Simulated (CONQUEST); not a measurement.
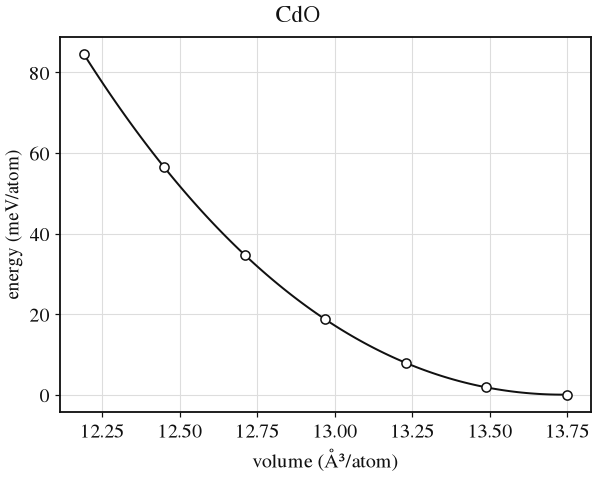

The picture above shows the energy against volume for CdO, space group Fm-3m (No. 225).

The given structure:
```yaml
crystal:
  lattice:
    - [3.32269, 0.00000, 0.00000]
    - [0.00000, 3.32269, 0.00000]
    - [0.00000, 0.00000, 4.69900]
  atoms:
    - { symbol: Cd, position: [0.00000, 0.00000, 0.00000] }
    - { symbol: Cd, position: [0.50000, 0.50000, 0.50000] }
    - { symbol: O, position: [0.00000, 0.00000, 0.50000] }
    - { symbol: O, position: [0.50000, 0.50000, 0.00000] }
```

Computed with CONQUEST 1.3: DFT in numerical atomic orbitals with pseudopotentials, no spin polarisation; energies at scaled volumes of the given cell, shape and fractions fixed, counted from the fit's minimum, third-order Birch-Murnaghan fit. Level: PBE.

```csv
setting,value
k mesh,8×8×6
occupations,Fermi–Dirac
smearing width,0.05 eV
potentials,PseudoDojo NC PBE
program settings,"basis DZP, grid points 36,36,60"
```

This calculation gives: equilibrium volume 13.74 Å³/atom and bulk modulus 127 GPa.

Now Cd is replaced by Ca on all its sites, which gives CaO in the same structure. What happens?

The equilibrium volume rises from 13.74 to 14.14 Å³/atom (+2.9 %) and the bulk modulus falls from 127 to 107 GPa (−16 %).

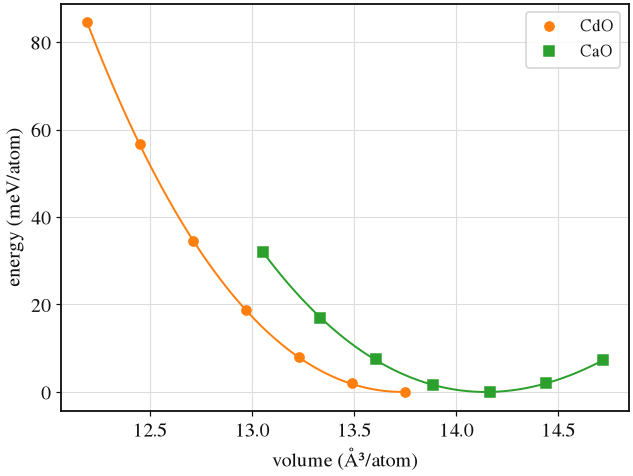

The two results together.

For CdO, limits of the calculation: the fit and the printed pressures may not fully agree, or the minimum may lie near the end of the range.

V0 and the bulk modulus come from third-order Birch–Murnaghan fits.

Of two timed runs behind this (PBE equation of state), the shorter took 9.6 min of wall time and the longer 26 min, on one thread of Intel Xeon 6975P-C (Granite Rapids) or Intel Xeon Platinum 8375C (Ice Lake). The hosts were shared, so the times are rough.
